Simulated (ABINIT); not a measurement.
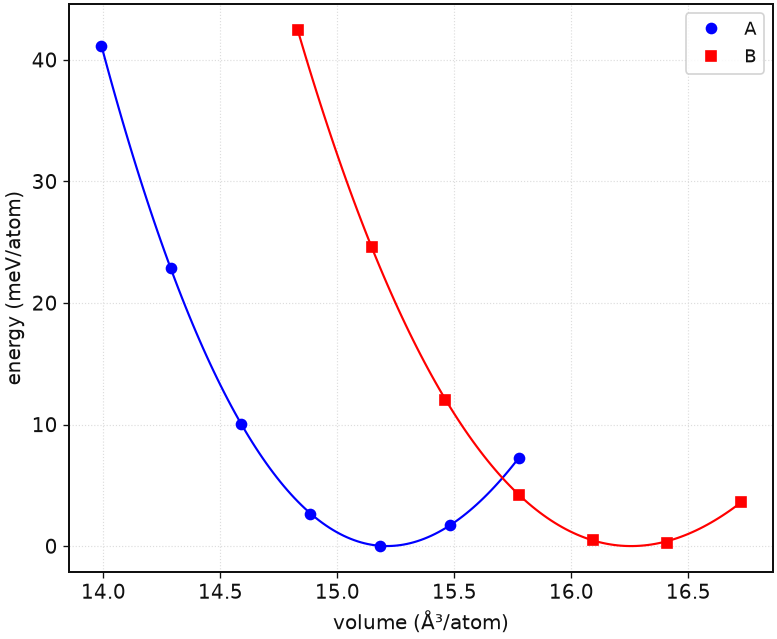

The figure compares two calculations of the energy against volume, each curve from its own zero. The first is for MgRh, space group Pm-3m (No. 221).

The cell holds 2 atoms.

Calculation (ABINIT 10.8.3): plane-wave DFT, no spin polarisation; energies at scaled volumes of the given cell, shape and fractions fixed, counted from the fit's minimum, third-order Birch-Murnaghan fit. Level: PBE.

- k mesh: 9×9×9
- occupations: Fermi–Dirac
- smearing width: 0.05 eV
- potentials: JTH PAW PBE v2.0
- wave cutoff: 517 eV
- program settings: ecut fine grid 1034.03 eV

In the second, Rh is replaced by Pd on all its sites, which gives MgPd in the same structure. The second calculation uses wave cutoff 598.6505 eV.

Question: Which of A and B is the second calculation, and what did the change do?

Answer: B. The equilibrium volume rises from 15.21 to 16.25 Å³/atom (+6.8 %) and the bulk modulus falls from 118 to 90 GPa (−24 %).

For both, limits of the calculation: pressures at fixed basis lie under the slope of the energies.

V0 and the bulk modulus come from third-order Birch–Murnaghan fits.

Cost: of two timed runs behind this (PBE equation of state; inputs of 2 atoms), the shorter took 83 s of wall time and the longer 2.8 min, on one thread of Intel Xeon Platinum 8375C (Ice Lake) or Intel Xeon Platinum 8488C (Sapphire Rapids). Launch command: `abinit run.abi > log 2>&1`. The hosts were shared, so the times are rough.
